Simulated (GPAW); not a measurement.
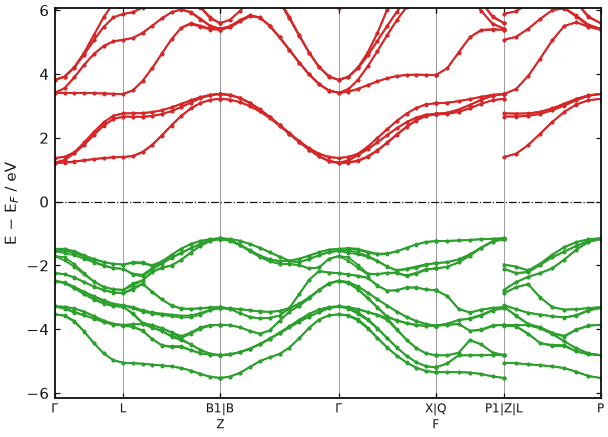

Describe the figure.

Band structure of BaTiO₃, space group R3m, 5 atoms in the primitive cell (a = 5.655 Å, c = 6.955 Å (hexagonal axes)). Method: PBEsol, PAW data sets generated in the run's folder for this functional, spin-orbit coupling, no magnetisation, 7×7×7 k mesh, 800 eV cutoff (GPAW). Energies are counted from the Fermi level.

The bands leave a gap. The gap along this path is 2.36 eV and indirect, from the valence-band top at B1 to the conduction-band bottom at Γ; the smallest direct gap is 2.67 eV, between Γ and X. At F the top valence band lies only 0.09 eV lower. The top valence band spans 1.0 eV and the lowest conduction band 2.0 eV. The direct gaps are 3.97 eV at F, 4.37 eV at P and 3.37 eV at L.

Spin-orbit coupling was added after a scalar SCF, so levels and gaps hold it while energy, forces, pressure and moments don't. This program's spin-orbit splittings come out too wide for heavy elements. LDA, GGA and most meta-GGA functionals understate gaps. In reduced coordinates of the cell that was run, L is (0.5, 0, 0), B1 is (0.5, 0.497, −0.497), B is (0.503, 0.5, 0.497), Z is (0.5, 0.5, 0.5), X is (0.499, 0, −0.499), Q is (0.501, 0.499, 0), F is (0.5, 0.5, 0), P1 is (0.501, 0.501, 0.497) and P is (0.503, 0.499, 0.499).

Run time: a run of the PBEsol band structure behind this (5 atoms in its input) needed 3.4 min on one thread of Arm Neoverse V2. The host was shared with other jobs, which can slow a run.
